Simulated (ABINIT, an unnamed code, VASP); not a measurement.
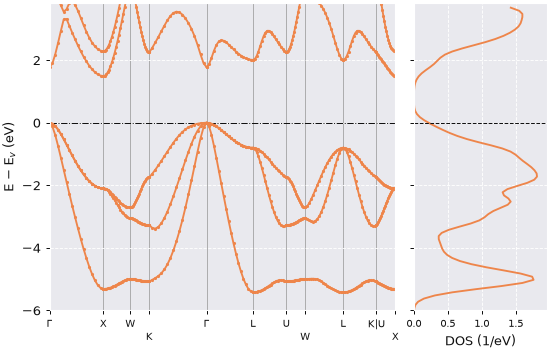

Band structure and density of states. Energies are counted from the top of the valence band. The DOS curve is built from the levels of the k mesh with Gaussians 0.55 eV wide, which also blur the band edges; ripples of that width can come from the mesh.

**Which of these calculations gave it?**
A. zincblende AlAs, space group F-43m (No. 216), 2 atoms in the primitive cell (cubic a = 5.728 Å); PBE
B. bcc Mo, space group Im-3m, 1 atom in the primitive cell (cubic a = 3.168 Å); r2SCAN
C. MnO2, space group R-3m, 3 atoms in the primitive cell (a = 2.857 Å, c = 13.752 Å (hexagonal axes)); LDA
D. CuO, space group Cc (No. 9), 4 atoms in the primitive cell (a = 2.90 Å, b = 2.90 Å, c = 5.13 Å, α = 97.78°, β = 97.78°, γ = 72.32°); PBE

A. A semiconductor. The gap along this path is 1.49 eV and indirect, from the valence-band top at Γ to the conduction-band bottom at X; the smallest direct gap is 1.78 eV, at Γ. Three bands meet at the valence-band top at Γ: it is triply degenerate (spin aside). The direct gaps are 3.99 eV at K, 3.99 eV at U and 3.59 eV at X. A face-centred cubic lattice: the path Γ–X–W–K–Γ–L–U–W–L–K|U–X runs through the special points of its Brillouin zone.

Computed with VASP: PBE, VASP PAW PBE potentials, release 64 (Al, As), no spin polarisation, no spin-orbit coupling, 8×8×8 k mesh, 520 eV cutoff, Gaussian smearing of 0.02 eV.

Spin-orbit coupling is left out, which matters for As. LDA, GGA and most meta-GGA functionals understate gaps. The cell was derived from a database entry in an earlier step, so it needn't be the measured one.

Wall times: PBE band structure in the unnamed code (4 atoms), 54 s on 2 threads. The hosts were shared, so the times are rough. One program was a development build of the unnamed code.
